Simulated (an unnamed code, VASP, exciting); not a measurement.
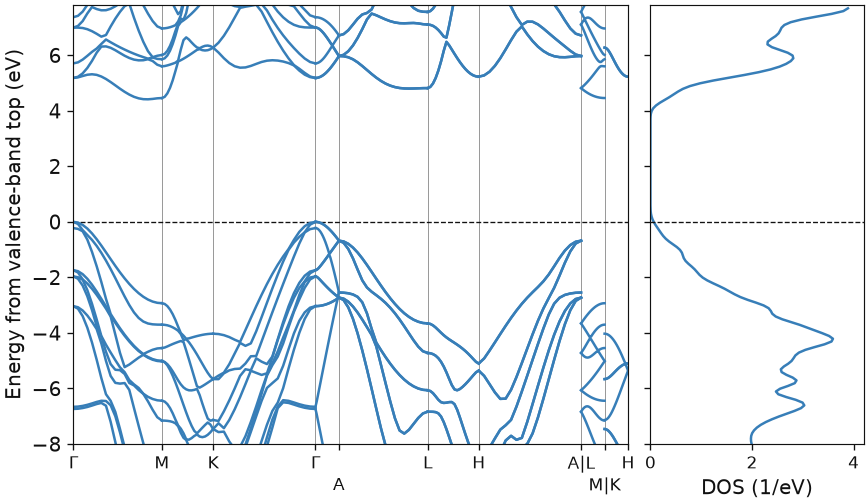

Band structure and density of states. Energies are counted from the top of the valence band. The DOS curve is built from the levels of the k mesh with Gaussians 0.55 eV wide, which also blur the band edges; ripples of that width can come from the mesh.

Question: Which of these calculations gave it?
A. rocksalt KBr, space group Fm-3m (No. 225), 2 atoms in the primitive cell (cubic a = 6.600 Å); PBE
B. C, space group P6_3/mmc (No. 194), 8 atoms in the cell (a = 2.522 Å, c = 8.237 Å (hexagonal axes)); PBE
C. Mg, space group I4/mmm, 1 atom in the primitive cell (a = 3.672 Å, c = 3.359 Å (tetragonal axes)); PBE exchange only

Answer: B. An insulator. The gap along this path is 4.41 eV and indirect, from the valence-band top at Γ to the conduction-band bottom between Γ and M; the smallest direct gap is 5.18 eV, at Γ. At M the lowest conduction band lies only 0.05 eV higher. Two bands meet at the valence-band top at Γ: it is doubly degenerate (spin aside). The top valence band spans 5.1 eV and the lowest conduction band 2.6 eV. A hexagonal (primitive) lattice: the path Γ–M–K–Γ–A–L–H–A|L–M|K–H runs through the special points of its Brillouin zone.

Computed with VASP 6.6.1: PBE, VASP PAW PBE potentials, release 54 (C), no spin polarisation, no spin-orbit coupling, 12×12×4 k mesh, 520 eV cutoff.

LDA, GGA and most meta-GGA functionals understate gaps. This is a hexagonal form of diamond, not graphite.

Time and hardware:

- VASP: 159 s of wall time on 1 core of an Intel Xeon Platinum 8488C (Sapphire Rapids), started by `mpirun -np 1 vasp_std > vasp.out`.

The time is that of one run on a host shared with other jobs, which can slow it.
